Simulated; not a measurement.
**Band-structure calculation, with input and output: SnO₂**

- system: SnO₂ (6 atoms in the cell)
- method: DFT r2SCAN, scalar-relativistic, plane waves, PAW, no spin polarisation

The structure derives from an entry of the Crystallography Open Database. Figures and captions count atoms from 1; the log counts them from 0 in places.

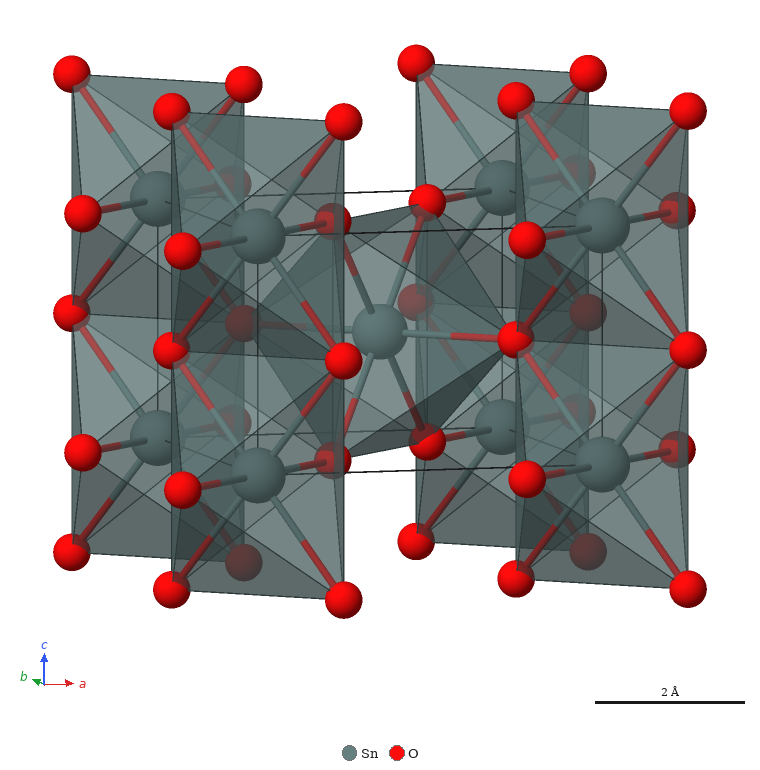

Figure 1. The structure (polyhedral view of the cell of the calculation, seen slightly off an axis; polyhedra are completed across the faces of the cell).

## Summary

- outcome: converged
- space group (tolerance 0.01 Å): P4₂/mnm (136)
- electrons treated: 52
- free energy: −14352.3564 eV
- Fermi energy: 8.964 eV
- gap on the k-point mesh: 1.33 eV
- gap on the band path: 1.33 eV
- pressure: −7.61 GPa
- largest force (length of the vector): 0.045 eV/Å
- hardware: 1 thread of Intel Xeon (Sapphire Rapids), 64 GiB of memory available, shared host
- wall time: 72 s
- peak memory: 0.76 GiB

## Remarks

The cell is under a tension of 7.6 GPa at this level, so it is not at its volume of zero pressure.

## Input
```yaml
crystal:
  lattice:
    - [4.8274196571, 0.0, 0.0]
    - [0.0, 4.8274196571, 0.0]
    - [0.0, 0.0, 3.2380690932]
  atoms:
    - { symbol: Sn, position: [0.0, 0.0, 0.0] }
    - { symbol: Sn, position: [0.5, 0.5, 0.5] }
    - { symbol: O, position: [0.3065442635, 0.3065442635, 0.0] }
    - { symbol: O, position: [0.1934557365, 0.8065442635, 0.5] }
    - { symbol: O, position: [0.6934557365, 0.6934557365, 0.0] }
    - { symbol: O, position: [0.8065442635, 0.1934557365, 0.5] }
basis:
  ecutwfc: 500
kpoints:
  mp_grid: { grid: [6, 6, 8] }
  band_path:
    path:
      - [[0.0, 0.0, 0.0], [0.0, 0.5, 0.0], [0.5, 0.5, 0.0], [0.0, 0.0, 0.0], [0.0, 0.0, 0.5], [0.0, 0.5, 0.5], [0.5, 0.5, 0.5], [0.0, 0.0, 0.5]]
      - [[0.0, 0.5, 0.0], [0.0, 0.5, 0.5]]
      - [[0.5, 0.5, 0.0], [0.5, 0.5, 0.5]]
    npoints: 14
hamiltonian:
  xc: r2scan
scf:
  occupations: { method: gaussian, width: 0.02 }
  n_extra_bands: 15
output:
  forces: true
  stress: true
  eigenvalues: true
  populations: true
  dos: { projected: true, de: 0.02, nscf_kmesh: { grid: [9, 9, 12] } }
  bader: true
  write_density: true
  write_potential: true
  elf: true
  volumetric_format: npy
```

Launch command:
```bash
dft run input.yaml --threads 1 --pin off --max-ram 2560MiB --backend cpu --events-out ev --progress --plain --runs-dir out
```

## Log
```
scf.n_extra_bands = 15 over 26 filled bands (N_el = 52.0): the run solves 41 bands
Engine: dft, x86_64-unknown-linux-gnu
Pseudopotentials: kind: paw
Pseudopotential: Sn, paw, valence charge 14, recommended cutoff 500 eV (meta_gga), Sn.paw
Pseudopotential: O, paw, valence charge 6, recommended cutoff 500 eV (meta_gga), O.paw
Functional definition: r2SCAN
  parameter k0 = 0.174
  parameter k1 = 0.065
  parameter a1 = 4.9479
  exchange = r2scan_x(k0 = k0, k1 = k1, a1 = a1)
  correlation = r2scan_c
Crystal: 6 atoms, lattice volume = 75.460 Å³
Basis set: ecut = 500 eV, 1931 PW (Γ), exchange–correlation on 144×144×96 points (64 copies of the dense FFT grid, shifted against one another)
Bands: 41, of which v1, the nominal top of the filled ones, is band 26 counted from 1 (25 counted from 0)
Symmetry: 16 space group operations
Space group: P42/mnm (ITA 136), of the structure as read, at distance tolerance 4.2e-5 Å
k-points: 50 of 288
Non-local potential: Sn, projectors of the file, l = 0: 2, l = 1: 2, l = 2: 2, l = 3: 2
Non-local potential: O, projectors of the file, l = 0: 2, l = 1: 2, l = 2: 1
PAW form: soft (Blöchl's): semilocal exchange-correlation on the pseudo side does not see the compensation charge
PAW frozen core: Sn, regenerated for the run's functional (the file was generated under x = pbe(κ = 0.804, μ = 0.2195149727645171), c = pbe(β = 0.06672455060314922))
PAW frozen core: O, regenerated for the run's functional (the file was generated under x = pbe(κ = 0.804, μ = 0.2195149727645171), c = pbe(β = 0.06672455060314922))
PAW one-centre angular grid: Sn, 590 points (default); XC on 249 of its mesh's 2787 points in the sphere
PAW one-centre angular grid: O, 302 points (default); XC on 160 Gauss nodes
Initial density: superposition of atomic densities (neutral atoms: chi_scale 0, normalization atom), corrected by the library's trained network
Initial wavefunctions: pseudopotential atomic-orbital guess
Functional: x = r2scan, c = r2scan; τ floored in thin density (d = 2e-4 eV/Å³)
SCF iter   1: F=—  HF=-14352.264919 eV  |F-HF|=—  |Δ(HF+E_count)|=         —  Δρ=1.03e-2  dr2=5.98e-2  dr2_τ=2.41e-1  ethr=1.77e-3  ⟨swp⟩=5.7  Hψ=8950  notcnv=0  defer=169
preconditioner: auto → Resta (q_TF=auto, 2.564 Å⁻¹)  ε∞=2.6  [insulator: Δε(μ)=1.388 eV  Ē_g=24.374 eV  σ=0.020 eV  W_gap=1.00  n_scr=18 (ndim 8)  ℏωp=30.8 eV  f_vac=0.035  D(μ)=0.00/eV (n_scr^D=0)  ε∞_Penn≈2.6]
SCF iter   2: F=—  HF=-14352.357237 eV  |F-HF|=—  |Δ(HF+E_count)|=   9.23e-2  Δρ=5.97e-3  dr2=1.38e-2  dr2_τ=1.18e-3  ethr=1.15e-4  ⟨swp⟩=2.1  Hψ=3499  notcnv=0  defer=504
SCF iter   3: F=—  HF=-14352.356454 eV  |F-HF|=—  |Δ(HF+E_count)|=   7.83e-4  Δρ=1.14e-3  dr2=9.63e-4  dr2_τ=1.59e-4  ethr=2.66e-5  ⟨swp⟩=2.0  Hψ=1792  notcnv=0  defer=504
SCF iter   4: F=—  HF=-14352.356405 eV  |F-HF|=—  |Δ(HF+E_count)|=   4.90e-5  Δρ=3.09e-4  dr2=5.34e-5  dr2_τ=4.89e-6  ethr=1.85e-6  ⟨swp⟩=2.1  Hψ=2270  notcnv=0  defer=504
SCF iter   5: F=—  HF=-14352.356409 eV  |F-HF|=—  |Δ(HF+E_count)|=   3.88e-6  Δρ=7.88e-5  dr2=5.98e-6  dr2_τ=3.19e-7  ethr=1.03e-7  ⟨swp⟩=2.1  Hψ=2274  notcnv=0  defer=504
SCF iter   6: F=—  HF=-14352.356408 eV  |F-HF|=—  |Δ(HF+E_count)|=   3.75e-7  Δρ=3.69e-5  dr2=1.16e-6  dr2_τ=3.62e-8  ethr=1.15e-8  ⟨swp⟩=2.4  Hψ=2491  notcnv=0  defer=504
SCF iter   7: F=-14352.356408 eV  HF=-14352.356408 eV  |F-HF|=1.09e-10  |Δ(HF+E_count)|=   2.25e-7  Δρ=3.10e-6  dr2=7.59e-9  dr2_τ=6.84e-10  ethr=1.92e-10  ⟨swp⟩=14.7  Hψ=16606  notcnv=0
SCF 1 converged in 7 iterations: F = -14352.356408 eV  dr2 = 7.59e-9
  greatest PAW one-centre occupation: 0.995 electrons in one spin orbital (limit 2), on the Sn atom at site 1 (counted from 0), in its partial waves of l = 2
NSCF: frozen V_eff on 129 k-points
NSCF: frozen V_eff on 105 k-points
SCF converged after 7 iterations
Free energy (F): -14352.356408 eV
Harris-Foulkes:  -14352.356408 eV  (|F-HF|=1.09e-10)
Internal energy: -14352.356408 eV  (E = F + TS)
E sigma→0 (E₀):  -14352.356408 eV
Fermi energy:    8.964355 eV
--- Per-component energies (eV) ---
  E_band       = -194.640959
  E_kinetic    = 1080.344107
  E_local      = -2965.065950  (includes V_loc(G=0)·N_el)
  E_nonlocal   = 130.791731
  E_hartree    = 1528.118065
  E_xc         = -1034.420600
  E_vxc        = -620.864947  (∫ρ·V_xc dr)
  E_paw        = -8984.778318  (= ΣΔE_a)
  E_vpaw       = -915.435410  (= ΣTr[D̂ρ^β])
  E_aug_tail   = 0.004064  (compensation charges beyond the density's cutoff)
  E_vtau       = 39.345845  (kinetic-family band-sum trace: ∫τ·v_τ [+ j·A + Jᵃ·Aᵃ] dr)
  E_ewald      = -4108.692383
  E_core_change = 1.342876  (= ΣΔE_core)
  E_smearing   = -0.000000  (= −TS)
  E_closure    = -0.000000  (closes the sum)
  Σ components = -14352.356408   (vs F -14352.356408, Δ=0.00e0)
--- Forces (eV/Å), atoms counted from 1 ---
  atom   1  Sn     0.00000000    -0.00000000    -0.00000000
  atom   2  Sn    -0.00000000    -0.00000000    -0.00000000
  atom   3  O      0.03189279     0.03189279     0.00000000
  atom   4  O     -0.03189279     0.03189279    -0.00000000
  atom   5  O     -0.03189279    -0.03189279    -0.00000000
  atom   6  O      0.03189279    -0.03189279     0.00000000
  max |Σ_I F_I| component: 6.94e-18 eV/Å
--- Stress (GPa, compression-positive) ---
       -7.071362       0.000000       0.000000
        0.000000      -7.071362       0.000000
        0.000000       0.000000      -8.677983
  P = ⅓ Tr σ = -7.6069 GPa (-76.069 kbar)
--- Band table (eV; the first three rows and the last of 50) ---
  k-point 0: bands = ["-13.3895", "-12.6097", "-12.3808", "-12.3609", "-12.3609", "-12.2965", "-12.2588", "-12.1897", "-12.1543", "-12.1543", "-11.2017", "-9.5965", "-9.5965", "-7.9044", "0.4052", "4.4249", "4.4249", "4.5386", "5.3406", "6.3699", "6.3721", "7.0900", "7.0900", "7.5680", "7.5680", "8.3014", "9.6273", "14.7316", "15.1382", "15.1382", "19.2428", "19.4318", "20.8396", "20.8396", "21.4146", "21.4631", "23.9896", "25.6732", "27.8264", "28.3584", "28.5225"]
  k-point 1: bands = ["-13.3195", "-12.5301", "-12.5110", "-12.5110", "-12.3573", "-12.3102", "-12.2538", "-12.1900", "-12.1712", "-12.1712", "-11.1272", "-9.3607", "-9.3607", "-8.0175", "0.4137", "4.4056", "4.5614", "4.5614", "5.3926", "5.4409", "6.2571", "6.5535", "6.5535", "7.5935", "7.5935", "8.1802", "10.5970", "15.0312", "15.7763", "15.7763", "18.3063", "20.3261", "20.7865", "20.7865", "21.2346", "21.3903", "23.7224", "24.5666", "26.3327", "26.3327", "28.8869"]
  k-point 2: bands = ["-13.1338", "-12.8139", "-12.8139", "-12.4105", "-12.3058", "-12.2949", "-12.2405", "-12.2031", "-12.2031", "-12.1918", "-10.8643", "-8.8497", "-8.8497", "-8.3645", "0.4809", "3.8320", "4.2173", "4.8862", "4.8862", "5.5896", "5.5896", "5.7327", "5.8178", "7.4920", "7.4920", "7.8359", "12.2252", "15.4637", "17.2054", "17.2054", "17.6677", "20.5820", "20.5861", "20.5861", "21.1416", "21.3508", "23.1677", "23.4242", "24.7196", "24.7196", "27.8816"]
  k-point 49: bands = ["-13.1638", "-13.1638", "-12.6825", "-12.6825", "-12.2463", "-12.2463", "-12.2035", "-12.2035", "-12.1621", "-12.1621", "-9.5122", "-9.5122", "-8.2564", "-8.2564", "0.6419", "0.6419", "3.5228", "3.5228", "5.8438", "5.8438", "5.9347", "5.9347", "7.3825", "7.3825", "7.4965", "7.4965", "13.4213", "13.4213", "17.7105", "17.7105", "19.8279", "19.8279", "19.9193", "19.9193", "22.0351", "22.0351", "24.1569", "24.1569", "24.5959", "24.5959", "26.5672"]
--- Löwdin populations: 6 sites ---
  site symbol       q [e]
     0     Sn     12.1842
     1     Sn     12.1842
     2      O      6.8399
     3      O      6.8399
     4      O      6.8399
     5      O      6.8399
  spilling = 0.005231 (of n_electrons = 52.000000)
--- Bader charges: 6 sites ---
  site symbol  charge [e]  shift [e]
     0     Sn      2.5946     0.0140
     1     Sn      2.5946     0.0140
     2      O     -1.2973     0.0070
     3      O     -1.2973     0.0070
     4      O     -1.2973     0.0070
     5      O     -1.2973     0.0070
  estimated error of the sums over rays = 2.7e-4 e
```

## File bader_charges.tsv
```
# site	symbol	x_ang	y_ang	z_ang	partial_charge_e	electrons	volume_ang3	relative_density_drop	shared_charge_e	partial_wave_shift_e
# quadrature_error_electrons = 2.7e-4
0	Sn	0.0000	0.0000	0.0000	2.59460	47.40540	10.30	-	2.59460	0.01396
1	Sn	2.4137	2.4137	1.6190	2.59460	47.40540	10.30	-	2.59460	0.01396
2	O	1.4798	1.4798	0.0000	-1.29730	9.29730	13.71	-	-1.29730	0.00698
3	O	0.9339	3.8935	1.6190	-1.29730	9.29730	13.71	-	-1.29730	0.00698
4	O	3.3476	3.3476	0.0000	-1.29730	9.29730	13.71	-	-1.29730	0.00698
5	O	3.8935	0.9339	1.6190	-1.29730	9.29730	13.71	-	-1.29730	0.00698
```

## File populations.tsv
```
# site	symbol	l	j	q
# orbitals = lowdin
# n_electrons = 52.000000
# spilling = 0.005231
0	Sn	0_5S	-	0.843675
0	Sn	1_5P	-	1.347192
0	Sn	2_4D	-	9.993376
1	Sn	0_5S	-	0.843675
1	Sn	1_5P	-	1.347192
1	Sn	2_4D	-	9.993376
2	O	0_2S	-	1.734576
2	O	1_2P	-	5.105303
3	O	0_2S	-	1.734576
3	O	1_2P	-	5.105303
4	O	0_2S	-	1.734576
4	O	1_2P	-	5.105303
5	O	0_2S	-	1.734576
5	O	1_2P	-	5.105303
```

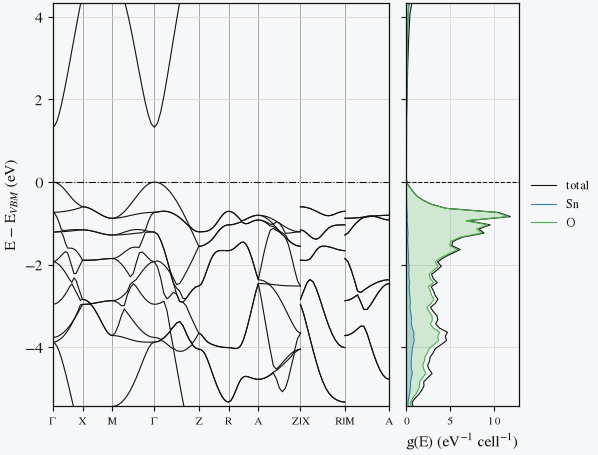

Figure 2. Band structure along Γ–X–M–Γ–Z–R–A–Z|X–R|M–A and density of states (projected on Löwdin-orthogonalised atomic shells), with energies from the valence-band top. There is a gap of 1.33 eV on this path, direct, at Γ.

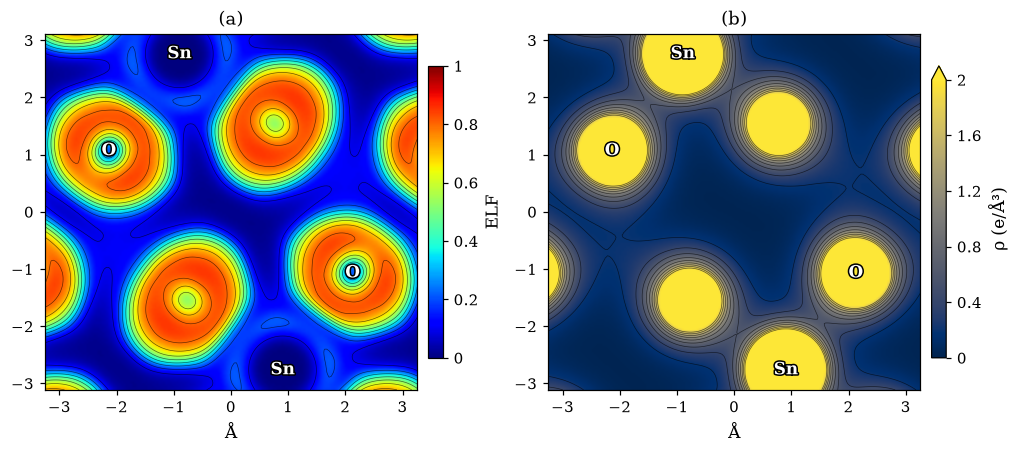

Figure 3. (a) electron localisation function; (b) valence pseudo-density on the (111) plane of the conventional cell. The section cuts through Sn and O sites. Sn–O (2.09 Å): the density is about 0.61 e/Å³ at the midpoint; the ELF is about 0.25 at the midpoint. Away from the nuclei the density in this plane falls to 0.03 e/Å³ at its lowest. The plotted fields are those of the smooth pseudo-waves, so they aren't physical inside the PAW spheres.

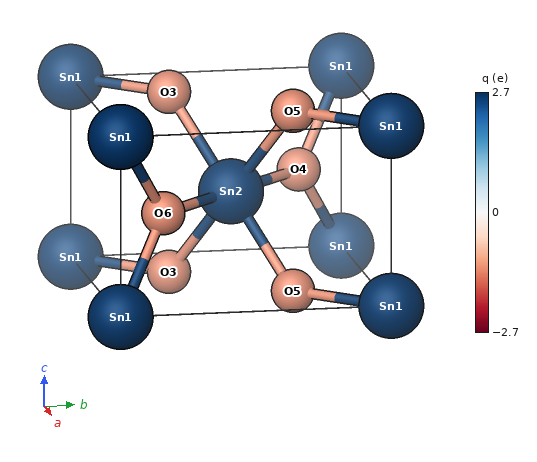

Figure 4. Bader charges, as the colour of each atom (ball-and-stick view of the cell of the calculation, seen slightly off an axis; atoms are numbered from 1 in the order of the input). By element: Sn +2.59 and O −1.30 e.
